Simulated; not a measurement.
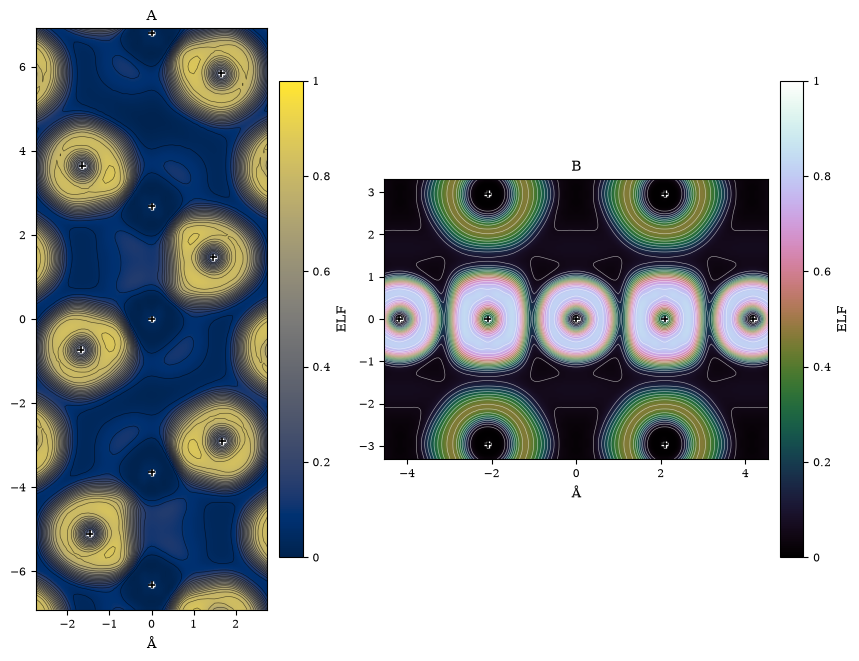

The ELF of 2 systems, each on a plane through atoms (crosses mark nuclei in the plane).

The calculation used DFT PBE, scalar-relativistic, plane waves, PAW.

System 1: Al₂O₃, the (100) plane of the conventional cell. Space group R-3; not relaxed (largest force 1.1 eV/Å).

```yaml
crystal:
  lattice:
    - [-2.40435, 4.16446, 0.00000]
    - [4.80871, 0.00000, 0.00000]
    - [0.00000, 0.00000, -13.12345]
  atoms:
    - { symbol: Al, position: [0.33333, 0.66667, 0.80537] }
    - { symbol: Al, position: [0.66667, 0.33333, 0.47204] }
    - { symbol: Al, position: [0.00000, 0.00000, 0.13871] }
    - { symbol: Al, position: [0.66667, 0.33333, 0.67634] }
    - { symbol: Al, position: [0.00000, 0.00000, 0.34300] }
    - { symbol: Al, position: [0.33333, 0.66667, 0.00967] }
    - { symbol: Al, position: [0.00000, 0.00000, 0.86129] }
    - { symbol: Al, position: [0.33333, 0.66667, 0.52796] }
    - { symbol: Al, position: [0.66667, 0.33333, 0.19463] }
    - { symbol: Al, position: [0.66667, 0.33333, 0.99033] }
    - { symbol: Al, position: [0.00000, 0.00000, 0.65700] }
    - { symbol: Al, position: [0.33333, 0.66667, 0.32366] }
    - { symbol: O, position: [0.33762, 0.97499, 0.91718] }
    - { symbol: O, position: [0.67096, 0.64166, 0.58384] }
    - { symbol: O, position: [0.00429, 0.30832, 0.25051] }
    - { symbol: O, position: [0.63736, 0.66238, 0.91718] }
    - { symbol: O, position: [0.97070, 0.32904, 0.58384] }
    - { symbol: O, position: [0.30403, 0.99571, 0.25051] }
    - { symbol: O, position: [0.02501, 0.36264, 0.91718] }
    - { symbol: O, position: [0.35834, 0.02930, 0.58384] }
    - { symbol: O, position: [0.69168, 0.69597, 0.25051] }
    - { symbol: O, position: [0.99571, 0.69168, 0.74949] }
    - { symbol: O, position: [0.32904, 0.35834, 0.41616] }
    - { symbol: O, position: [0.66238, 0.02501, 0.08282] }
    - { symbol: O, position: [0.69597, 0.00429, 0.74949] }
    - { symbol: O, position: [0.02930, 0.67096, 0.41616] }
    - { symbol: O, position: [0.36264, 0.33762, 0.08282] }
    - { symbol: O, position: [0.30832, 0.30403, 0.74949] }
    - { symbol: O, position: [0.64166, 0.97070, 0.41616] }
    - { symbol: O, position: [0.97499, 0.63736, 0.08282] }
```

System 2: ZrPbO₃, the (101̄) plane of the conventional cell. Space group Pm-3m; a cell that goes back to a database of computed crystals (as listed there, or changed since), not necessarily the ambient phase; started from the database_221 prototype, which need not be the ambient phase.

```
Zr Pb O
1.0
     4.18641    0.00000    0.00000
     0.00000    4.18641    0.00000
     0.00000    0.00000    4.18641
Zr Pb O
1 1 3
Direct
  0.00000 0.00000 0.00000
  0.50000 0.50000 0.50000
  0.50000 0.00000 0.00000
  0.00000 0.00000 0.50000
  0.00000 0.50000 0.00000
```

**Match each panel to its system.**

Panel A is system 1, Al₂O₃: the plane holds Al and O. Al–O (1.84 Å): the ELF peaks at about 0.85 in the valence shell of O, 0.7 Å from its nucleus, and is about 0.85 at the midpoint. Panel B is system 2, ZrPbO₃: the plane holds Zr, Pb and O. Zr–O (2.09 Å): the ELF peaks at about 0.85 in the valence shell of O, 0.6 Å from its nucleus, and drops to about 0.20 between the two atoms (no localised pair shows between them).

Wall time of the runs: PBE single point (10 atoms), 4 s on 2 threads of Arm Neoverse V2; PBE cell relaxation (5 atoms), 19 s on one thread of Arm Neoverse V1. Launch command of the longer: `dft run input.yaml --threads 1 --pin off --max-ram 2560MiB --backend cpu --events-out ev --progress --plain --runs-dir out`. The times give a sense of scale, and aren't a controlled comparison. The hosts were shared, and the program was a development build.
